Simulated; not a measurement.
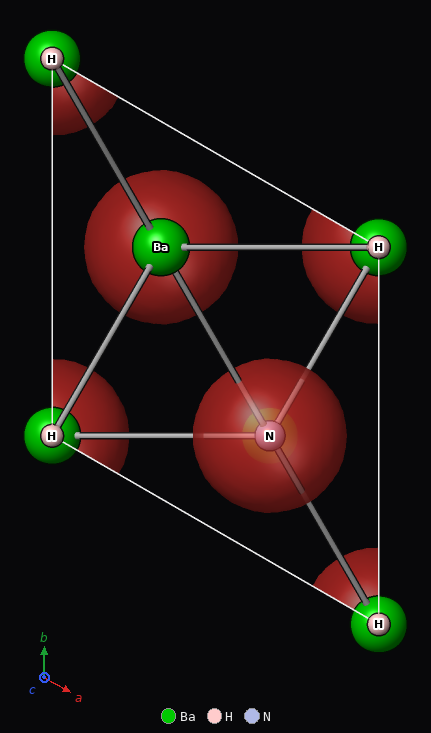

Figure. Ba2HN. Density of the Kohn–Sham states from −0.6 to 0.0 eV about the valence-band maximum (the top of the valence band), scaled to one electron a cell: red surface at 0.08 1/Å³, in the conventional cell seen along the c axis.

Space group R-3m; not relaxed (largest force 0.3 eV/Å); the calculation finds a residual pressure of about −3 GPa at this fixed cell.

Theory: DFT LDA, scalar-relativistic, plane waves, PAW.

The plotted fields are those of the smooth pseudo-waves, so they aren't physical inside the PAW spheres.

Describe these states.

Löwdin projections on the PAW files' atomic orbitals give N 2p (90 %).
In space (atomic cells sized by Bader volumes) the density divides as N about 70 %, Ba about 25 % and H little.
Little of the density lies between the atoms' surroundings.

Time and hardware: of two timed runs behind this (inputs of 4 atoms), the shorter took 38 s of wall time and the longer 65 s, on one thread of Arm Neoverse N1. The hosts were shared, and the program was a development build.
